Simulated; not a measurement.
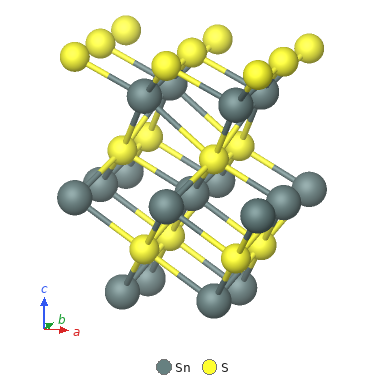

System: Zn on a slab of content SnS. The picture shows the clean slab (repeated in the plane, vacuum cut away).

Starting cell:
```
CELL_PARAMETERS angstrom
4.05840 0.00000 0.00000
-2.02920 3.51470 0.00000
0.00000 0.00000 25.28410
ATOMIC_POSITIONS crystal
Sn 0.33333 0.66667 0.33618
S 0.66667 0.33333 0.40171
Sn 0.00000 0.00000 0.46724
S 0.33333 0.66667 0.52181
Sn 0.66667 0.33333 0.60245
S 0.00000 0.00000 0.65187
```

How it was computed, with an electronic-structure code: adsorption at several starting sites on a slab cut from the named crystal, one adsorbate a surface cell, the lower planes held, the adsorption energy counts from the clean slab and the free, spin-polarised adsorbate, negative where bound, plane waves with PAW datasets, Γ-centred k mesh. Level: PBEsol, no spin polarisation.

- crystal formula: SnS
- crystal space group number: 225
- Miller index h: 1
- Miller index k: 1
- Miller index l: 1
- top plane: S
- bottom plane: Sn
- planes: 6
- surface cell: (1, 1)
- slab thickness as cut: 8.28 Å
- vacuum: 17 Å
- surface area: 14.26 Å²
- wave cutoff: 420 eV
- k mesh: 9×9×1
- occupations: Gaussian
- smearing width: 0.05 eV
- boundary: dipole corrected
- adsorbate: Zn

Sites are named by a rule of distances and placed in fractions of the cell vectors a and b; the slab's top layers relax too; key: 1 = top site at (0.00, 0.00); 2 = hollow site at (0.33, 0.67); 3 = bridge site at (0.50, 0.00).

Predict the adsorption energy of each starting site.

The adsorbate slid sideways from no. 3 (by 1.2 Å). Among these starts the lowest are no. 2 and no. 3, which are equal within what the calculation resolves; no. 1 is 0.801 eV higher.

```json
{"starting site": "no. 1", "adsorption energy (eV)": "-0.362", "height over highest slab atom (Å)": "2.457", "lateral move (Å)": "0.00", "dipole change (e Å)": "0.038"}
{"starting site": "no. 2", "adsorption energy (eV)": "-1.163", "height over highest slab atom (Å)": "-0.221", "lateral move (Å)": "0.00", "dipole change (e Å)": "0.123"}
{"starting site": "no. 3", "adsorption energy (eV)": "-1.163", "height over highest slab atom (Å)": "-0.180", "lateral move (Å)": "1.23", "dipole change (e Å)": "0.129"}
```

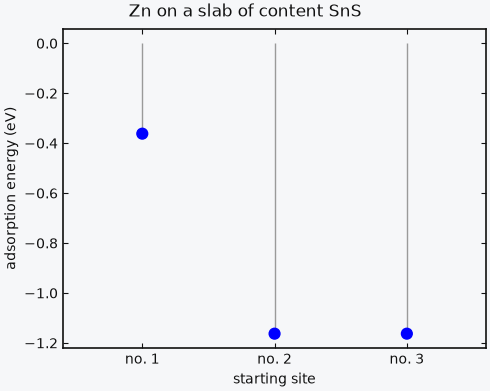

Caveats: xc potential rough in thin density.

Cost: 4 timed runs behind this (PBEsol relaxation; inputs of 6 to 7 atoms) took 37 s to 5.8 min of wall time each, on 2 threads of Arm Neoverse V2 or Intel Xeon Platinum 8488C (Sapphire Rapids). Launch command: `dft run input.yaml --threads 2 --pin off --max-ram 5120MiB --backend cpu --events-out ev --progress --plain --runs-dir out`. The hosts were shared, and the program was a development build.
